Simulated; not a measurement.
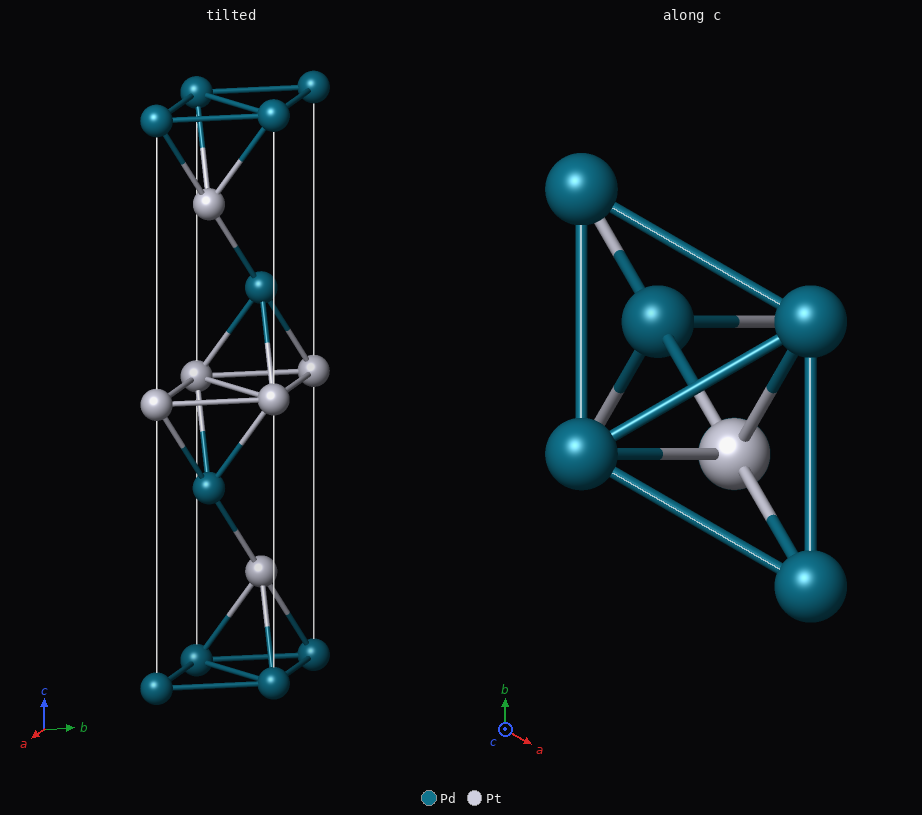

The image is a ball-and-stick drawing of a crystal, viewed slightly off an axis and along the c axis. The conventional unit cell is outlined; an atom on or near a face, edge or corner is repeated at each equivalent position. Cell: a = 2.79 Å, b = 2.79 Å, c = 13.75 Å, α = 90.00°, β = 90.00°, γ = 120.00°.

The structure comes from a structure listed in the Materials Project. Earlier steps of the study may have refined or changed the cell and positions. It was run through an electronic-structure code as a DFT input.

> Summary of the structure:

Composition: PdPt. Its lattice is rhombohedral (trigonal R), its space group R-3m (No. 166). It has 6 atoms to the cell (3 Pd, 3 Pt). Each Pd atom is coordinated by six Pd and six Pt in a cuboctahedral arrangement (about 2.8 Å to Pd, 2.8 Å to Pt). The coordination shell of Pt holds six Pd and six Pt in a cuboctahedral arrangement (about 2.8 Å to Pd, 2.8 Å to Pt). The bonds build a three-dimensional framework.

Method used: DFT PBEsol, scalar-relativistic, plane waves, PAW. It ran with 420 eV cutoff, k-points about 0.11 Å⁻¹ apart, Gaussian smearing of 0.1 eV, no spin polarisation.

> Is it conducting or gapped at this level?

No gap: in this calculation bands cross the Fermi level.

> What are the atomic charges by Bader's partition?

Pd +0.09 e; Pt -0.09 e.

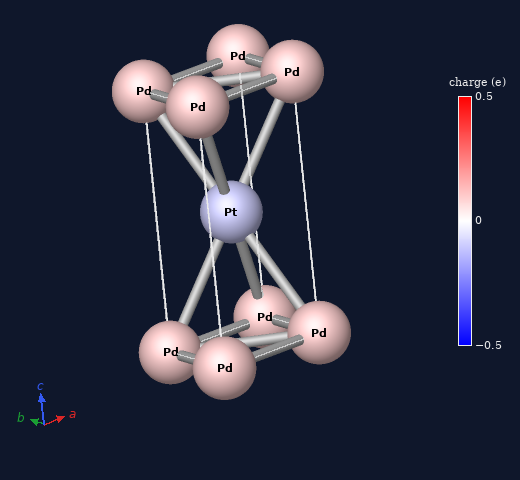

The atoms coloured by those charges. The run's cell of 2 atoms is drawn in a reduced setting, so axes and origin can differ from the first picture.

> Do the forces and the stress vanish for this geometry?

No. All forces vanish to within 0.01 eV/Å. The pressure is -9.8 GPa, so the cell would contract.

Run time: the PBEsol single point behind this (2 atoms in its input) took 62 s of wall time on one thread of Intel Xeon 6975P-C (Granite Rapids), with a peak memory of 1.3 GiB. The command was `dft run input.yaml --threads 1 --pin off --max-ram 2560MiB --backend cpu --events-out ev --progress --plain --runs-dir out`. The host was shared, so the time is rough. The program was a development build.
